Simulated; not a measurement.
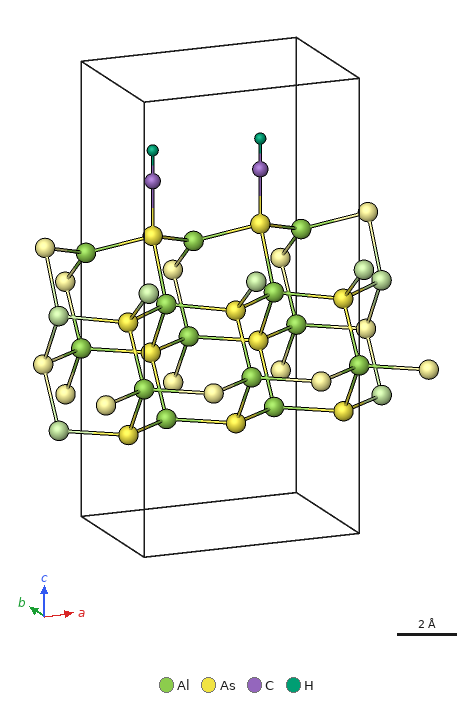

**Figure 1.** The starting structure (ball-and-stick view of the 2 × 1 repeat of the cell, with the vacuum cut short, seen slightly off an axis; neighbours outside the cell are drawn fainter). An atom can appear more than once, as a periodic image.

# Run report: Al$_{4}$As$_{4}$HC, geometry relaxation (part 1 of 3)

System: Al$_{4}$As$_{4}$HC (slab, 10 atoms in the cell).
Method: DFT PBEsol, scalar-relativistic, plane waves, PAW, spin-polarised.

The structure derives from an entry of the Crystallography Open Database. The input holds or restrains some coordinates. Forces given for the steps count only the free coordinates. It belongs to a series of runs on one base structure; here: CH put at a top As site.

The program's output
```
Engine: dft, x86_64-unknown-linux-gnu
Pseudopotentials: kind: paw
Pseudopotential: Al, paw, valence charge 3, recommended cutoff 420 eV (normal), Al.paw
Pseudopotential: As, paw, valence charge 15, recommended cutoff 420 eV (normal), As.paw
Pseudopotential: C, paw, valence charge 4, recommended cutoff 420 eV (normal), C.paw
Pseudopotential: H, paw, valence charge 1, recommended cutoff 420 eV (normal), H.paw
Functional definition: PBEsol
  exchange = pbesol_x
  correlation = pbesol_c
Crystal: 10 atoms, lattice volume = 594.714 Å³
Basis set: ecut = 420 eV, 11689 PW (Γ), exchange–correlation on 54×80×360 points (8 copies of the dense FFT grid, shifted against one another)
Bands: 49, of which v1, the nominal top of the filled ones, is band 39 counted from 1 (38 counted from 0)
Symmetry: 2 space group operations
k-points: 12 of 35 (time reversal used)
Non-local potential: Al, projectors of the file, l = 0: 2, l = 1: 2, l = 2: 1
Non-local potential: As, projectors of the file, l = 0: 2, l = 1: 2, l = 2: 3, l = 3: 1
Non-local potential: C, projectors of the file, l = 0: 2, l = 1: 2, l = 2: 1
Non-local potential: H, projectors of the file, l = 0: 2, l = 1: 1
PAW form: soft (Blöchl's): semilocal exchange-correlation on the pseudo side does not see the compensation charge
PAW frozen core: Al, regenerated for the run's functional, and the local potential with it (the file was generated under x = pbe(κ = 0.804, μ = 0.2195149727645171), c = pbe(β = 0.06672455060314922))
PAW frozen core: As, regenerated for the run's functional, and the local potential with it (the file was generated under x = pbe(κ = 0.804, μ = 0.2195149727645171), c = pbe(β = 0.06672455060314922))
PAW frozen core: C, regenerated for the run's functional, and the local potential with it (the file was generated under x = pbe(κ = 0.804, μ = 0.2195149727645171), c = pbe(β = 0.06672455060314922))
PAW one-centre angular grid: Al, 110 points (default); XC on 64 Gauss nodes
PAW one-centre angular grid: As, 590 points (default); XC on 64 Gauss nodes
PAW one-centre angular grid: C, 110 points (default); XC on 64 Gauss nodes
PAW one-centre angular grid: H, 110 points (default); XC on 64 Gauss nodes
Initial density: superposition of atomic densities (neutral atoms: chi_scale 0, normalization atom)
Starting moments: Σ|m| = 1 μB on 1 of 10 sites
Initial wavefunctions: pseudopotential atomic-orbital guess
Functional: x = pbesol(κ = 0.804, μ = 0.12345679012345678), c = pbesol(β = 0.046)
SCF iter   1: F=—  HF=-21610.115712 eV  |F-HF|=—  |Δ(HF+E_count)|=         —  Δρ=1.74e-2 (↑1.74e-2 ↓1.69e-2)  dr2=1.58e1  dr2_m=6.39e-2  M=1.057 μB ∫|m|=1.162 μB  β_m=1.00  ethr=3.10e-3  p=-0.000 e·Å  D=-1.21e-7 V/Å  ΔV_dip=0.00 eV  dr2_dipole=1.60e0  V_vac-E_F(+/−)=6.20/6.20 eV  ⟨swp⟩=7.8  Hψ=5086  notcnv=0  defer=2
efield: sawtooth ramp at fractional position 0.9832 (placed from the atoms, in the widest stretch of the axis that holds none; the zero of the levels goes with the place), width 0.0400; the density the first Hamiltonian is built on has a dipole p = -0.000 e·Å; the dipole correction subtracts the counter field D = -1.21e-7 V/Å, which shifts the + side's vacuum level by +0.00 eV against the − side's; the planar-averaged density in the ramp window peaks in size at 2.6e-7 e/Å³
preconditioner: auto → LDOS  [metal: Δε(μ)=0.017 eV  Ē_g=8.417 eV  σ=0.050 eV  W_gap=0.19  n_scr=72 (ndim 8)  ℏωp=9.3 eV  f_vac=0.578  D(μ)=5.74/eV (n_scr^D=20)]
spin=Collinear: LDOS preconditioning applied to the charge; magnetization (m = ρ↑ − ρ↓) channel mixes plain (no charge-response kernel on spin).
SCF iter   2: F=—  HF=-21608.432767 eV  |F-HF|=—  |Δ(HF+E_count)|=    1.68e0  Δρ=1.36e-2 (↑1.36e-2 ↓9.55e-3)  dr2=7.44e0  dr2_m=6.00e-2  M=1.170 μB ∫|m|=1.332 μB  β_m=1.00  ethr=3.10e-3  p=-0.090 e·Å  D=-2.73e-2 V/Å  ΔV_dip=0.71 eV  dr2_dipole=6.64e-1  V_vac-E_F(+/−)=5.69/4.98 eV  ⟨swp⟩=3.0  Hψ=1913  notcnv=0  defer=93  κ⁻¹=1.0e0(r=1)
preconditioner: auto → Resta (q_TF=auto, 1.941 Å⁻¹)  ε∞=2.3  [insulator: Δε(μ)=0.070 eV  Ē_g=8.186 eV  σ=0.050 eV  W_gap=0.67  n_scr=72 (ndim 8)  ℏωp=9.3 eV  f_vac=0.580  D(μ)=3.38/eV (n_scr^D=8)  ε∞_Penn≈2.3  vacuum switching on, ρ_ref=4.9e-3 e/Å³]
spin=Collinear: Resta preconditioning applied to the charge; magnetization (m = ρ↑ − ρ↓) channel mixes plain (no charge-response kernel on spin).
SCF iter   3: F=—  HF=-21608.364669 eV  |F-HF|=—  |Δ(HF+E_count)|=   6.81e-2  Δρ=1.33e-2 (↑1.33e-2 ↓9.33e-3)  dr2=3.40e1  dr2_m=4.06e-2  M=0.644 μB ∫|m|=0.936 μB  β_m=0.30  ethr=3.10e-3  p=-0.272 e·Å  D=-8.28e-2 V/Å  ΔV_dip=2.16 eV  dr2_dipole=1.73e1  V_vac-E_F(+/−)=5.54/3.38 eV  ⟨swp⟩=3.7  Hψ=1853  notcnv=0  defer=93  κ⁻¹=1.3e-2(r=2)
SCF iter   4: F=—  HF=-21607.487343 eV  |F-HF|=—  |Δ(HF+E_count)|=   8.77e-1  Δρ=6.28e-3 (↑6.28e-3 ↓5.53e-3)  dr2=1.03e0  dr2_m=5.85e-2  M=1.340 μB ∫|m|=1.454 μB  β_m=1.00  ethr=3.10e-3  p=-0.093 e·Å  D=-2.84e-2 V/Å  ΔV_dip=0.74 eV  dr2_dipole=2.37e-1  V_vac-E_F(+/−)=5.00/4.26 eV  ⟨swp⟩=2.5  Hψ=1466  notcnv=0  defer=112  κ⁻¹=4.2e-3(r=3)
SCF iter   5: F=—  HF=-21607.485870 eV  |F-HF|=—  |Δ(HF+E_count)|=   1.47e-3  Δρ=3.77e-3 (↑3.77e-3 ↓3.56e-3)  dr2=2.44e-1  dr2_m=2.39e-2  M=1.573 μB ∫|m|=1.688 μB  β_m=1.00  ethr=1.34e-3  p=-0.056 e·Å  D=-1.69e-2 V/Å  ΔV_dip=0.44 eV  dr2_dipole=6.16e-2  V_vac-E_F(+/−)=4.76/4.32 eV  ⟨swp⟩=2.1  Hψ=1408  notcnv=0  defer=112  κ⁻¹=6.0e-4(r=4)
SCF iter   6: F=—  HF=-21607.498045 eV  |F-HF|=—  |Δ(HF+E_count)|=   1.22e-2  Δρ=2.39e-3 (↑2.39e-3 ↓1.50e-3)  dr2=1.07e-1  dr2_m=1.57e-2  M=1.857 μB ∫|m|=1.959 μB  β_m=1.00  ethr=3.17e-4  p=0.036 e·Å  D=1.10e-2 V/Å  ΔV_dip=-0.29 eV  dr2_dipole=3.20e-2  V_vac-E_F(+/−)=4.17/4.45 eV  ⟨swp⟩=3.2  Hψ=1971  notcnv=0  defer=98  κ⁻¹=5.8e-5(r=5)
SCF iter   7: F=—  HF=-21607.526400 eV  |F-HF|=—  |Δ(HF+E_count)|=   2.84e-2  Δρ=1.62e-3 (↑1.30e-3 ↓1.62e-3)  dr2=1.80e-2  dr2_m=9.43e-3  M=2.066 μB ∫|m|=2.158 μB  β_m=1.00  ethr=1.39e-4  p=0.033 e·Å  D=9.96e-3 V/Å  ΔV_dip=-0.26 eV  dr2_dipole=3.38e-3  V_vac-E_F(+/−)=4.11/4.37 eV  ⟨swp⟩=2.3  Hψ=1407  notcnv=0  defer=94  κ⁻¹=4.5e-5(r=6)
SCF iter   8: F=—  HF=-21607.547161 eV  |F-HF|=—  |Δ(HF+E_count)|=   2.08e-2  Δρ=7.86e-4 (↑5.19e-4 ↓7.86e-4)  dr2=3.03e-2  dr2_m=1.14e-3  M=2.132 μB ∫|m|=2.234 μB  β_m=1.20  ethr=2.33e-5  p=0.042 e·Å  D=1.29e-2 V/Å  ΔV_dip=-0.34 eV  dr2_dipole=1.29e-2  V_vac-E_F(+/−)=4.02/4.35 eV  ⟨swp⟩=2.1  Hψ=1714  notcnv=0  defer=95
Mixer restart at iter 8: flushing history
spin-set hold released at iteration 8 (site moments contracting): the magnetisation degrees of freedom join the quasi-Newton model from the next iteration; the mixer history was flushed
SCF iter   9: F=—  HF=-21607.554191 eV  |F-HF|=—  |Δ(HF+E_count)|=   7.03e-3  Δρ=6.70e-4 (↑6.70e-4 ↓4.38e-4)  dr2=6.95e-2  dr2_m=1.60e-4  M=2.127 μB ∫|m|=2.235 μB  β_m=1.20  ethr=2.33e-5  p=0.084 e·Å  D=2.55e-2 V/Å  ΔV_dip=-0.67 eV  dr2_dipole=2.87e-2  V_vac-E_F(+/−)=3.81/4.48 eV  ⟨swp⟩=2.3  Hψ=1635  notcnv=0  defer=95  κ⁻¹=1.0e0(r=1)
density mixer auto → broyden: gapped, with many states about μ (density of states about μ 0.59 of a free-electron gas's, 72 screened modes)
SCF iter  10: F=—  HF=-21607.550612 eV  |F-HF|=—  |Δ(HF+E_count)|=   3.58e-3  Δρ=3.37e-4 (↑3.37e-4 ↓2.88e-4)  dr2=3.51e-3  dr2_m=4.75e-5  M=2.152 μB ∫|m|=2.260 μB  β_m=1.20  ethr=2.33e-5  p=0.061 e·Å  D=1.84e-2 V/Å  ΔV_dip=-0.48 eV  dr2_dipole=6.90e-4  V_vac-E_F(+/−)=3.91/4.39 eV  ⟨swp⟩=1.6  Hψ=1350  notcnv=0  defer=93  κ⁻¹=7.3e-3(r=2)
SCF iter  11: F=—  HF=-21607.552565 eV  |F-HF|=—  |Δ(HF+E_count)|=   1.95e-3  Δρ=2.14e-4 (↑1.99e-4 ↓2.14e-4)  dr2=1.37e-3  dr2_m=1.86e-6  M=2.156 μB ∫|m|=2.266 μB  β_m=1.20  ethr=4.55e-6  p=0.066 e·Å  D=2.01e-2 V/Å  ΔV_dip=-0.52 eV  dr2_dipole=6.53e-5  V_vac-E_F(+/−)=3.88/4.41 eV  ⟨swp⟩=1.4  Hψ=1165  notcnv=0  defer=93  κ⁻¹=1.2e-3(r=3)
SCF iter  12: F=—  HF=-21607.554344 eV  |F-HF|=—  |Δ(HF+E_count)|=   1.78e-3  Δρ=7.93e-5 (↑7.04e-5 ↓7.93e-5)  dr2=1.46e-4  dr2_m=1.17e-5  M=2.157 μB ∫|m|=2.269 μB  β_m=1.20  ethr=1.78e-6  p=0.072 e·Å  D=2.20e-2 V/Å  ΔV_dip=-0.57 eV  dr2_dipole=5.51e-6  V_vac-E_F(+/−)=3.84/4.42 eV  ⟨swp⟩=2.0  Hψ=1544  notcnv=0  defer=93  κ⁻¹=1.7e-4(r=4)
SCF iter  13: F=—  HF=-21607.554465 eV  |F-HF|=—  |Δ(HF+E_count)|=   1.21e-4  Δρ=3.33e-5 (↑3.33e-5 ↓3.14e-5)  dr2=3.17e-5  dr2_m=5.11e-7  M=2.151 μB ∫|m|=2.262 μB  β_m=1.20  ethr=1.90e-7  p=0.073 e·Å  D=2.21e-2 V/Å  ΔV_dip=-0.58 eV  dr2_dipole=2.84e-6  V_vac-E_F(+/−)=3.84/4.41 eV  ⟨swp⟩=2.0  Hψ=1530  notcnv=0  defer=93  κ⁻¹=1.9e-5(r=5)
SCF iter  14: F=-21607.554492 eV  HF=-21607.554486 eV  |F-HF|=6.50e-6  |Δ(HF+E_count)|=   2.03e-5  Δρ=1.71e-5 (↑1.59e-5 ↓1.71e-5)  dr2=8.33e-6  dr2_m=5.71e-8  M=2.150 μB ∫|m|=2.261 μB  ethr=2.92e-8  p=0.072 e·Å  D=2.20e-2 V/Å  ΔV_dip=-0.58 eV  dr2_dipole=1.07e-6  V_vac-E_F(+/−)=3.84/4.41 eV  ⟨swp⟩=23.3  Hψ=11837  notcnv=0
SCF 1 converged in 14 iterations: F = -21607.554492 eV  dr2 = 8.33e-6
  greatest PAW one-centre occupation: 0.999 electrons in one spin orbital (limit 2), on the As atom at site 7 (counted from 0), in its partial waves of l = 2
relax step   1: F+E_penalty+E_count = -21607.55449205 eV  Δ(F+E_penalty+E_count) = +0.000e0 eV  max|allowed force component| = 2.503e0 eV/Å  Δτ_max = 0.0000 Å  (14 SCF iters, dr2 threshold 2.25e-5 eV, accepted)
Initial density: handed on by an earlier stage of this run
Starting moments: Σ|m| = 1 μB on 1 of 10 sites; this step starts from the density that it was given
Initial wavefunctions: those handed on with the density
iter 1 solved again at ethr=1.17e-4 eV; its pass at ethr=3.10e-3 eV (dr2=9.00e-2 eV) is discarded
SCF iter   1: F=—  HF=-21607.752572 eV  |F-HF|=—  |Δ(HF+E_count)|=         —  Δρ=3.53e-3 (↑2.20e-3 ↓3.53e-3)  dr2=9.08e-2  dr2_m=1.31e-2  M=2.054 μB ∫|m|=2.188 μB  β_m=1.20  ethr=1.17e-4  p=0.072 e·Å  D=2.20e-2 V/Å  ΔV_dip=-0.58 eV  dr2_dipole=7.38e-4  V_vac-E_F(+/−)=3.81/4.38 eV  ⟨swp⟩=1.5  Hψ=4373  notcnv=0  defer=97
efield: sawtooth ramp at fractional position 0.9832 (handed on by an earlier solve), width 0.0400; the density the first Hamiltonian is built on has a dipole p = 0.072 e·Å; the dipole correction subtracts the counter field D = 2.20e-2 V/Å, which shifts the + side's vacuum level by -0.58 eV against the − side's; the planar-averaged density in the ramp window peaks in size at 4.7e-7 e/Å³
preconditioner: auto → LDOS  [metal: Δε(μ)=0.042 eV  Ē_g=8.057 eV  σ=0.050 eV  W_gap=0.45  n_scr=72 (ndim 8)  ℏωp=9.3 eV  f_vac=0.600  D(μ)=3.89/eV (n_scr^D=8)]
spin=Collinear: LDOS preconditioning applied to the charge; magnetization (m = ρ↑ − ρ↓) channel mixes plain (no charge-response kernel on spin).
SCF iter   2: F=—  HF=-21607.768865 eV  |F-HF|=—  |Δ(HF+E_count)|=   1.63e-2  Δρ=1.94e-3 (↑1.71e-3 ↓1.94e-3)  dr2=8.21e-2  dr2_m=8.44e-4  M=1.967 μB ∫|m|=2.118 μB  β_m=0.40  ethr=1.17e-4  p=0.075 e·Å  D=2.29e-2 V/Å  ΔV_dip=-0.60 eV  dr2_dipole=1.12e-2  V_vac-E_F(+/−)=3.81/4.40 eV  ⟨swp⟩=2.4  Hψ=1638  notcnv=0  defer=97
density mixer auto → msr1: a metal under ldos (density of states about μ 0.60 of a free-electron gas's, 72 screened modes)
SCF iter   3: F=—  HF=-21607.764863 eV  |F-HF|=—  |Δ(HF+E_count)|=   4.00e-3  Δρ=1.26e-3 (↑1.01e-3 ↓1.26e-3)  dr2=4.42e-2  dr2_m=4.84e-4  M=1.961 μB ∫|m|=2.113 μB  β_m=0.67  ethr=1.07e-4  p=0.075 e·Å  D=2.29e-2 V/Å  ΔV_dip=-0.60 eV  dr2_dipole=8.58e-3  V_vac-E_F(+/−)=3.80/4.40 eV  ⟨swp⟩=1.0  Hψ=1080  notcnv=0  defer=98
SCF iter   4: F=—  HF=-21607.762405 eV  |F-HF|=—  |Δ(HF+E_count)|=   2.46e-3  Δρ=3.99e-4 (↑3.36e-4 ↓3.99e-4)  dr2=5.64e-3  dr2_m=4.39e-4  M=1.971 μB ∫|m|=2.123 μB  β_m=0.84  ethr=5.75e-5  p=0.074 e·Å  D=2.24e-2 V/Å  ΔV_dip=-0.59 eV  dr2_dipole=1.42e-3  V_vac-E_F(+/−)=3.81/4.39 eV  ⟨swp⟩=2.0  Hψ=1463  notcnv=0  defer=98
SCF iter   5: F=—  HF=-21607.762919 eV  |F-HF|=—  |Δ(HF+E_count)|=   5.14e-4  Δρ=1.19e-4 (↑1.19e-4 ↓8.26e-5)  dr2=2.09e-4  dr2_m=2.58e-5  M=1.973 μB ∫|m|=2.129 μB  β_m=0.83  ethr=7.33e-6  p=0.074 e·Å  D=2.24e-2 V/Å  ΔV_dip=-0.59 eV  dr2_dipole=2.72e-5  V_vac-E_F(+/−)=3.80/4.39 eV  ⟨swp⟩=2.0  Hψ=1449  notcnv=0  defer=102
iter 6 did not close the SCF: its close was put off for a magnetic moment that had not settled (scf_convergence_deferred on its scf_iter line)
SCF iter   6: F=-21607.762977 eV  HF=-21607.762984 eV  |F-HF|=7.86e-6  |Δ(HF+E_count)|=   6.53e-5  Δρ=3.31e-5 (↑3.29e-5 ↓3.31e-5)  dr2=2.65e-5  dr2_m=2.90e-6  M=1.974 μB ∫|m|=2.131 μB  β_m=0.90  ethr=1.30e-7  p=0.073 e·Å  D=2.24e-2 V/Å  ΔV_dip=-0.58 eV  dr2_dipole=2.01e-8  V_vac-E_F(+/−)=3.80/4.39 eV  ⟨swp⟩=20.2  Hψ=10614  notcnv=0
SCF iter   7: F=-21607.762966 eV  HF=-21607.762994 eV  |F-HF|=2.82e-5  |Δ(HF+E_count)|=   1.00e-5  Δρ=2.16e-5 (↑1.39e-5 ↓2.16e-5)  dr2=2.54e-5  dr2_m=9.80e-7  M=1.976 μB ∫|m|=2.133 μB  ethr=3.44e-8  p=0.073 e·Å  D=2.24e-2 V/Å  ΔV_dip=-0.58 eV  dr2_dipole=7.84e-6  V_vac-E_F(+/−)=3.80/4.39 eV  ⟨swp⟩=13.1  Hψ=9212  notcnv=0
SCF 2 converged in 7 iterations: F = -21607.762966 eV  dr2 = 2.54e-5
relax step   2: F+E_penalty+E_count = -21607.76296615 eV  Δ(F+E_penalty+E_count) = -2.085e-1 eV  max|allowed force component| = 1.781e0 eV/Å  Δτ_max = 0.1857 Å  (7 SCF iters, dr2 threshold 1.00e-4 eV, accepted)
[... from here on the SCF iterations and repeated set-up lines of each step are left out, up to the last step ...]
SCF 3 converged in 10 iterations: F = -21607.850138 eV  dr2 = 5.58e-7
relax step   3: F+E_penalty+E_count = -21607.85013787 eV  Δ(F+E_penalty+E_count) = -8.717e-2 eV  max|allowed force component| = 3.767e0 eV/Å  Δτ_max = 0.1944 Å  (10 SCF iters, dr2 threshold 1.00e-4 eV, accepted)
SCF 4 converged in 11 iterations: F = -21608.051843 eV  dr2 = 5.86e-6
relax step   4: F+E_penalty+E_count = -21608.05184283 eV  Δ(F+E_penalty+E_count) = -2.017e-1 eV  max|allowed force component| = 5.404e-1 eV/Å  Δτ_max = 0.1905 Å  (11 SCF iters, dr2 threshold 1.00e-4 eV, accepted)
SCF 5 converged in 12 iterations: F = -21608.148606 eV  dr2 = 7.43e-7
relax step   5: F+E_penalty+E_count = -21608.14860615 eV  Δ(F+E_penalty+E_count) = -9.676e-2 eV  max|allowed force component| = 8.181e-1 eV/Å  Δτ_max = 0.2000 Å  (12 SCF iters, dr2 threshold 1.83e-5 eV, accepted)
SCF 6 converged in 10 iterations: F = -21608.309133 eV  dr2 = 1.54e-7
relax step   6: F+E_penalty+E_count = -21608.30913327 eV  Δ(F+E_penalty+E_count) = -1.605e-1 eV  max|allowed force component| = 1.433e0 eV/Å  Δτ_max = 0.1952 Å  (10 SCF iters, dr2 threshold 4.18e-5 eV, accepted)
SCF 7 converged in 13 iterations: F = -21608.501779 eV  dr2 = 4.12e-8
relax step   7: F+E_penalty+E_count = -21608.50177853 eV  Δ(F+E_penalty+E_count) = -1.926e-1 eV  max|allowed force component| = 1.044e0 eV/Å  Δτ_max = 0.1914 Å  (13 SCF iters, dr2 threshold 1.00e-4 eV, accepted)
SCF 8 converged in 8 iterations: F = -21608.609945 eV  dr2 = 3.88e-6
relax step   8: F+E_penalty+E_count = -21608.60994474 eV  Δ(F+E_penalty+E_count) = -1.082e-1 eV  max|allowed force component| = 4.666e-1 eV/Å  Δτ_max = 0.1925 Å  (8 SCF iters, dr2 threshold 1.00e-4 eV, accepted)
SCF 9 converged in 7 iterations: F = -21608.634019 eV  dr2 = 3.50e-5
relax step   9: F+E_penalty+E_count = -21608.63401921 eV  Δ(F+E_penalty+E_count) = -2.407e-2 eV  max|allowed force component| = 2.930e-1 eV/Å  Δτ_max = 0.1931 Å  (7 SCF iters, dr2 threshold 4.35e-5 eV, accepted)
SCF 10 converged in 9 iterations: F = -21608.652614 eV  dr2 = 7.15e-7
relax step  10: F+E_penalty+E_count = -21608.65261385 eV  Δ(F+E_penalty+E_count) = -1.859e-2 eV  max|allowed force component| = 2.899e-1 eV/Å  Δτ_max = 0.1150 Å  (9 SCF iters, dr2 threshold 1.72e-5 eV, accepted)
SCF 11 converged in 10 iterations: F = -21608.671924 eV  dr2 = 1.76e-7
relax step  11: F+E_penalty+E_count = -21608.67192412 eV  Δ(F+E_penalty+E_count) = -1.931e-2 eV  max|allowed force component| = 3.542e-1 eV/Å  Δτ_max = 0.2000 Å  (10 SCF iters, dr2 threshold 3.32e-5 eV, accepted)
SCF 12 converged in 8 iterations: F = -21608.678205 eV  dr2 = 2.84e-6
relax step  12: F+E_penalty+E_count = -21608.67820503 eV  Δ(F+E_penalty+E_count) = -6.281e-3 eV  max|allowed force component| = 2.655e-1 eV/Å  Δτ_max = 0.0981 Å  (8 SCF iters, dr2 threshold 1.00e-4 eV, accepted)
SCF 13 converged in 12 iterations: F = -21608.626583 eV  dr2 = 8.01e-8
relax step  13: F+E_penalty+E_count = -21608.62658341 eV  Δ(F+E_penalty+E_count) = +5.162e-2 eV  max|allowed force component| = 8.508e-1 eV/Å  Δτ_max = 0.1993 Å  (12 SCF iters, dr2 threshold 3.96e-5 eV, rejected (line search))
```

Timing: the PBEsol relaxation behind this (10 atoms in its input) took 22 min on 2 threads of AMD EPYC 7R43 (Zen 3), with a peak memory of 1.1 GiB. Command: `dft run input.yaml --threads 2 --pin off --max-ram 5120MiB --backend cpu --events-out ev --progress --plain --runs-dir out`. The host was shared, so the time is rough. The program was a development build.
